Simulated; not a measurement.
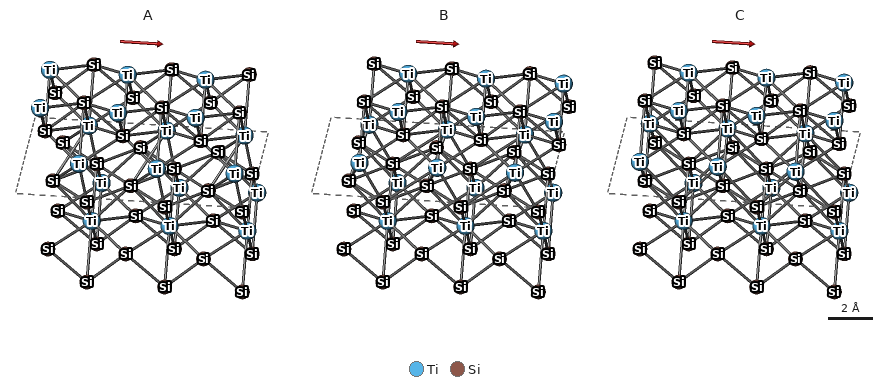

Crystalline TiSi2 (Cmcm): the crystal above a cut along the (0 −1 0) plane of the conventional cell (between a plane of Si below and one of Ti above, 1.99 Å apart) is slid rigidly by fractions of an in-plane lattice vector 3.58 Å long (a generalised stacking fault). One cut stands in each cell, which starts 13.6 Å high; nothing is relaxed, and the dashed outline marks the cut, the arrow on top the direction of slip. The picture is a ball-and-stick view of the layers on both sides of the cut, seen obliquely from above.

Level of theory: DFT PBE, scalar-relativistic, plane waves, PAW. Set-up: plane-wave cutoff 420 eV; k-point mesh 13 × 13 × 4; occupations gaussian; smearing width 0.15 eV; no spin polarisation. Energies (free energies at the smearing named) are counted from the relaxed crystal.

> Order these geometries by energy, lowest first.

Lowest first: C (the slip 0.00, 0 mJ/m²), B (the slip 0.20, 1166 mJ/m²), A (the slip 0.40, 3818 mJ/m²). Over the whole scan: the curve starts and ends at zero, since a full lattice vector restores the crystal. Its highest computed point is 3818 mJ/m² at slip 0.40 and 0.60. The points are too sparse to place its extrema closely. Relaxation across the fault would lower the values.

Timing: 4 of the runs behind this (PBE single point; inputs of 12 atoms) took 84 s to 3.1 min of wall time each, on 2 threads of Intel Xeon at 2.5 GHz (Skylake/Cascade Lake). Launch command: `dft run input.yaml --threads 2 --pin off --max-ram 5120MiB --backend cpu --events-out ev --progress --plain --runs-dir out`. The hosts were shared, and the program was a development build.
